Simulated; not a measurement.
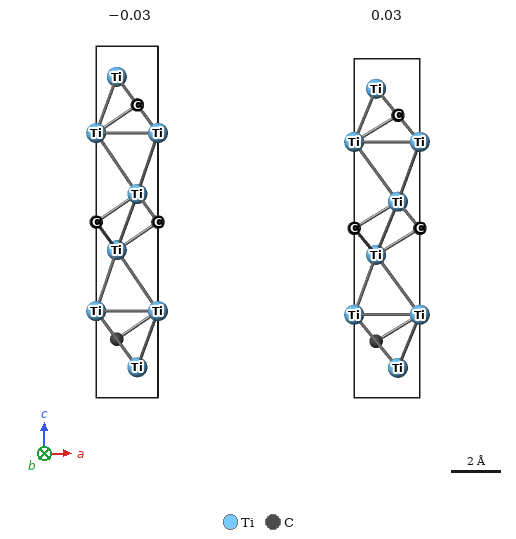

Crystalline Ti$_{2}$C (set up in R-3m), under biaxial strain in the a–b plane (c and atoms relaxed), with energies (extrapolated to zero smearing) counted from the relaxed crystal, which is the row at zero. The picture shows the first and the last member. A ball-and-stick model of the cell of the calculation, seen along the b axis.

Computed with an electronic-structure code: DFT PBEsol, scalar-relativistic, plane waves, PAW. Set-up: plane-wave cutoff 420 eV; k-point mesh 12 × 12 × 4; occupations gaussian; smearing width 0.1 eV; no spin polarisation; force threshold 0.008 eV/Å.

```tsv
strain	energy (meV/atom)	a (Å)	c (Å)
−0.03	27.54	2.961	14.586
−0.02	?	?	?
−0.01	2.93	3.022	14.404
0.0	0.00	3.053	14.318
0.01	2.93	3.083	14.235
0.02	11.55	3.114	14.152
0.03	25.57	3.144	14.067
```

Estimate the missing row from the others, and compare with the calculation.

A parabola through three neighbouring rows (−0.03, −0.01, 0.0) gives, with Lagrange weights, (0.3333)(27.54) + (1.0000)(2.93) + (−0.3333)(0.00) = 12.11 meV/atom. The calculation gives 11.88 meV/atom (a = 2.992 Å, c = 14.494 Å). The estimate is 0.23 meV/atom too high. From the first member to the last: Ti–Ti 2.961 → 3.144 Å, C–Ti 2.069 → 2.124 Å, Ti–Ti 2.892 → 2.857 Å.

The whole series:

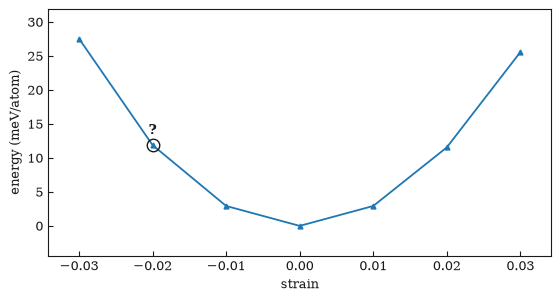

Wall times with 9 atoms in the input, where recorded: PBEsol single point, 14 s; PBEsol cell relaxation (6 runs), 60 to 65 s each. They ran on one thread of Intel Xeon 6975P-C (Granite Rapids). Launch command: `dft run input.yaml --threads 1 --pin off --max-ram 2560MiB --backend cpu --events-out ev --progress --plain --runs-dir out`. This isn't a like-for-like benchmark. The hosts were shared, so the times are rough. The program was a development build.
